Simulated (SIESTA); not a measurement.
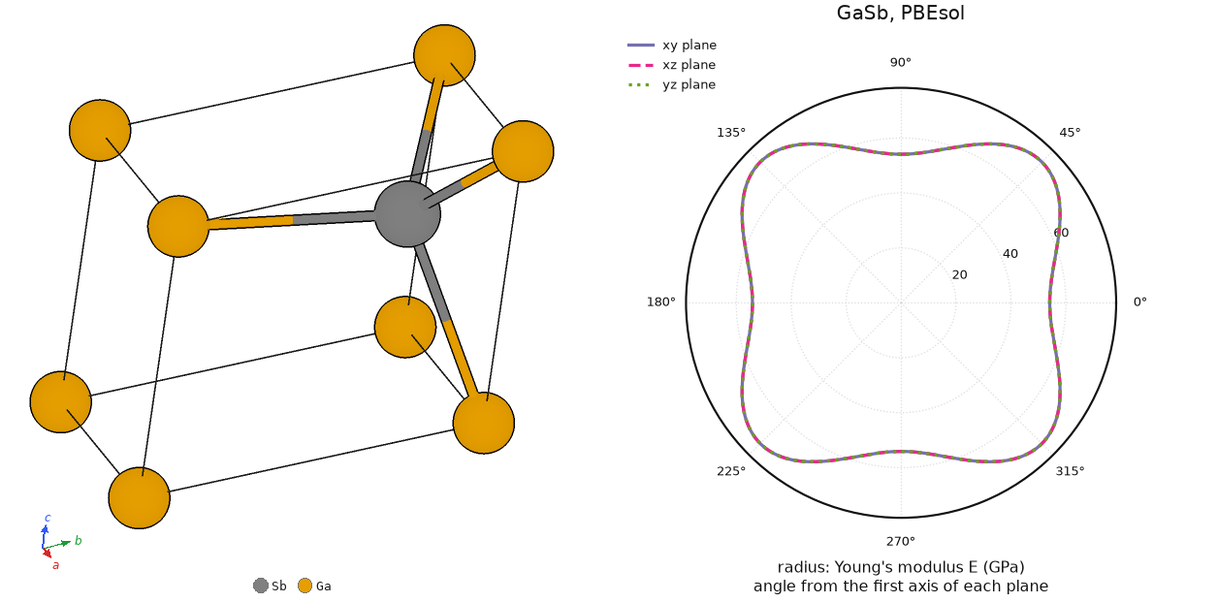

Plotted: Young's modulus as a function of direction in the xy, xz and yz planes for GaSb, space group F-43m (No. 216). The cell is drawn beside the plot.

Structure:
```yaml
crystal:
  lattice:
    - [0.00016, 3.06086, 3.06086]
    - [3.06086, 0.00016, 3.06086]
    - [3.06086, 3.06086, 0.00016]
  atoms:
    - { symbol: Sb, position: [0.75001, 0.75001, 0.75001] }
    - { symbol: Ga, position: [0.99999, 0.99999, 0.99999] }
```

Computed with SIESTA 5.4.2: DFT in numerical atomic orbitals with pseudopotentials, no spin polarisation; elastic constants in Voigt order on the axes of the given cell. Level: PBEsol.

- k mesh: 6×6×6
- occupations: Fermi–Dirac
- smearing width: 0.05 eV
- potentials: PseudoDojo 0.4 standard, converted to PSML, two zetas on semicore shells
- program settings: basis DZP, mesh cutoff 800 Ry

Q: Between which limits does E lie over all directions?

A: Over all directions E runs from 54 to 82 GPa, a ratio of 1.51.

Q: What is E along the Cartesian axes and along their diagonal?

A: E is 54 GPa along x, y and z alike, and 82 GPa along the body diagonal x + y + z.

Caveats: mulliken charges of long orbitals.

The computed values:

Stiffness matrix C (GPa), Voigt order:
```tsv
	xx	yy	zz	yz	xz	xy
xx	72.9	31.3	31.3	0.0	0.0	0.0
yy	31.3	72.9	31.3	0.0	0.0	0.0
zz	31.3	31.3	72.9	0.0	0.0	0.0
yz	0.0	0.0	0.0	34.1	0.0	0.0
xz	0.0	0.0	0.0	0.0	34.1	0.0
xy	0.0	0.0	0.0	0.0	0.0	34.1
```

Run time: the PBEsol elastic-constant run behind this (2 atoms in its input) needed 17 min of wall time on one thread of Intel Xeon 6975P-C (Granite Rapids). The host was shared with other jobs.
